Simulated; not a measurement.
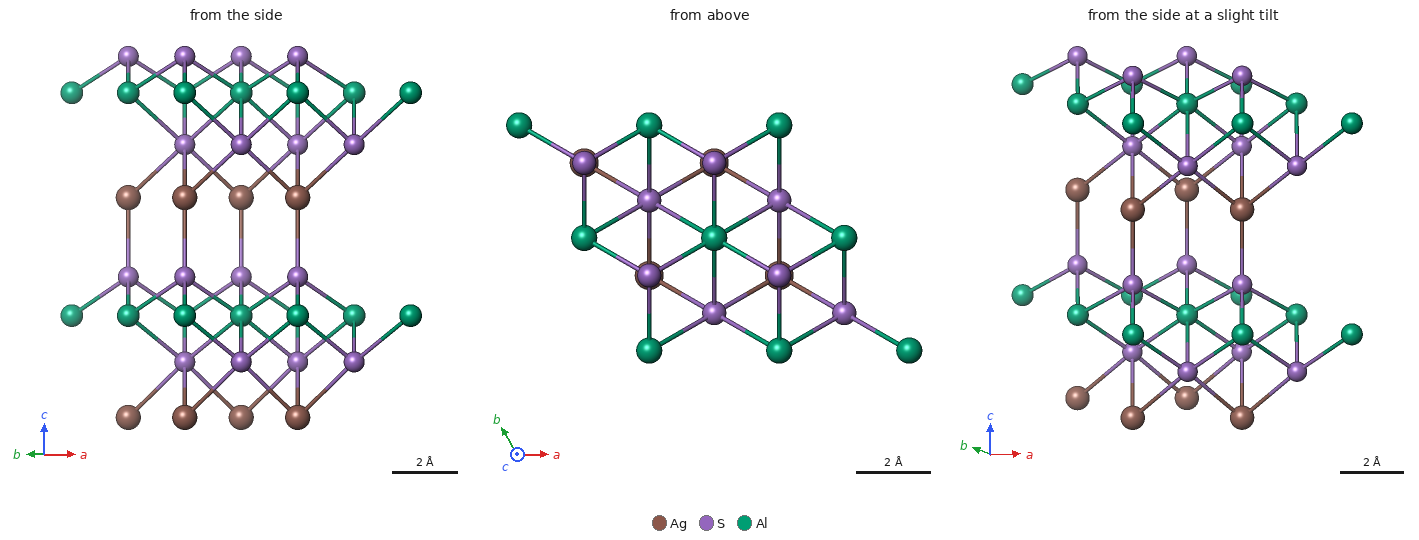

A ball-and-stick picture of a periodic slab, seen from the side, from above and from the side at a slight tilt. The surface normal points up in side views; the vacuum is left out. 2×2 cells are drawn in the plane, with atoms at the edges repeated.

The cell holds 2 Al, 2 Ag, 4 S. The slab was cut from bulk AlAgS2 (P3m1).

### How is each face terminated?

The top face ends in S, the bottom face in Ag. The faces differ, so the slab can carry a dipole.

### Read the thickness off the scale bar.

About 11 Å from the lowest to the highest atom.

### Write the layer sequence, upper face first.

Eight planes: S / Al / S / Ag / S / Al / S / Ag.

### What is the orientation of the surface?

(0 0 1).

Computational set-up: unnamed code, DFT r2SCAN, scalar-relativistic, plane waves, PAW, plane waves to 500 eV, a 9×9×1 k-point grid, Gaussian smearing of 0.05 eV, no spin polarisation.

### Estimate the work function for the two faces.

7.25 eV at the top and 3.96 eV at the bottom.

The structure comes from a structure as deposited in the Crystallography Open Database, from which, or from its relaxed cell, a slab was cut. The atoms were relaxed in a fixed cell with DFT r2SCAN, scalar-relativistic, plane waves, PAW.

Time and hardware: the r2SCAN relaxation behind this (8 atoms in its input) needed 3.8 min on one thread (processor not recorded). The program was a development build.
